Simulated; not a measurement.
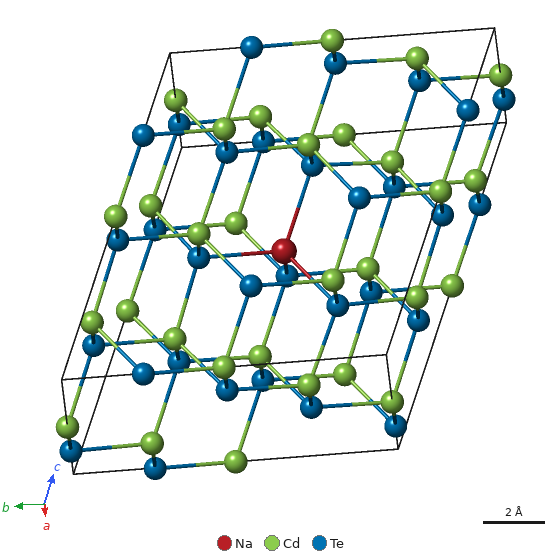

The crystal in a ball-and-stick representation, seen from a general direction. The edges of the supercell are marked. The host is CdTe, in a cell of 32 sites, and the cell is neutral.

Identify the point defect.

Sodium on a cadmium site (a substitutional impurity). It is bonded to four Te in a tetrahedral arrangement at about 3.0 Å.

Setup: DFT PBE, scalar-relativistic, plane waves, PAW; 420 eV cutoff, k-point mesh 2×2×2, Gaussian smearing of 0.02 eV, collinear spins.

Is there a net spin in the supercell?

Yes, 1.0 μB in the cell.

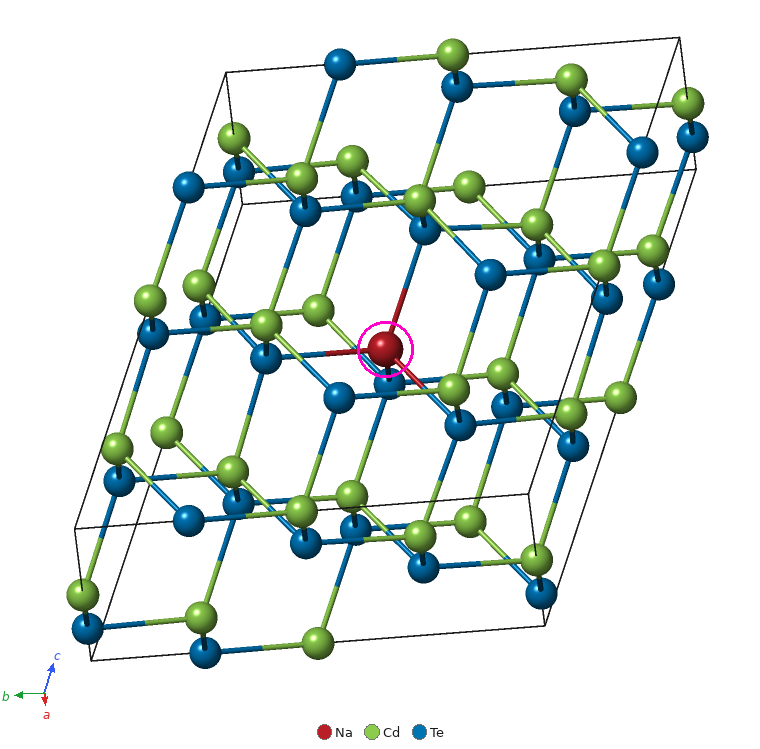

The same cell with a ring at the defect's site.

The atoms were relaxed in the host's cell with DFT PBE, scalar-relativistic, plane waves, PAW.

Time and hardware: the PBE relaxation behind this (32 atoms in its input) took 5.2 min of wall time on 8 threads of Arm Neoverse V1, with a peak memory of 6.8 GiB. The machine was shared with other jobs. The program was a development build.
